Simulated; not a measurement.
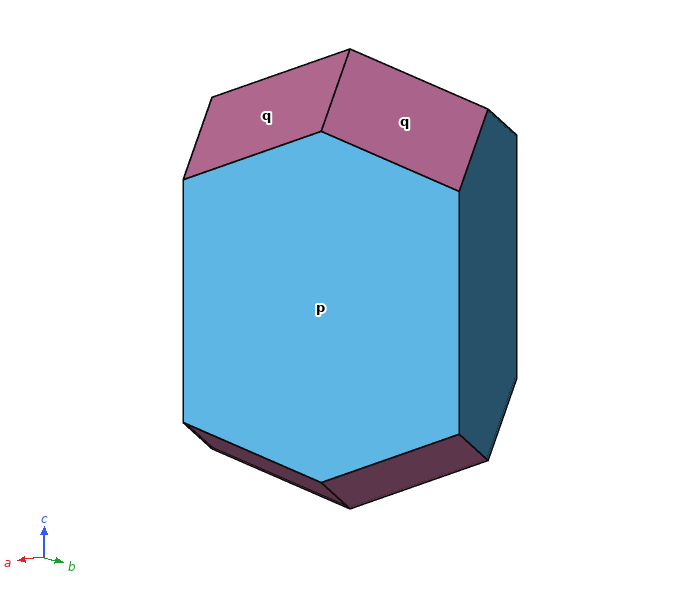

BFDH (Bravais–Friedel–Donnay–Harker) growth shape, computed from the cell and space group alone: each face lies at a distance from the centre proportional to 1/d(hkl), with d taken for the first order that the space group does not extinguish. It ignores bonding, solvent and kinetics. Faces of one form share a colour. Cell of InSb: space group I-4m2 (No. 119), a = 5.889 Å, b = 5.889 Å, c = 3.273 Å, α = 90.00°, β = 90.00°, γ = 90.00°. The structure is a calculation's input; it may be strained or unrelaxed. Forms under 0.4 % of the area are left out. Forms are taken in the Laue class: a face and its opposite count as one form.

### Give the Miller indices of each colour.

blue (p): {110} (d = 4.16 Å, 65 % of the area); pink (q): {101} (d = 2.86 Å, 35 % of the area).

Cost: the PBE single point behind this (16 atoms in its input) was stopped at its time limit after 30 s of wall time on 4 threads (processor not recorded). The program was a development build.
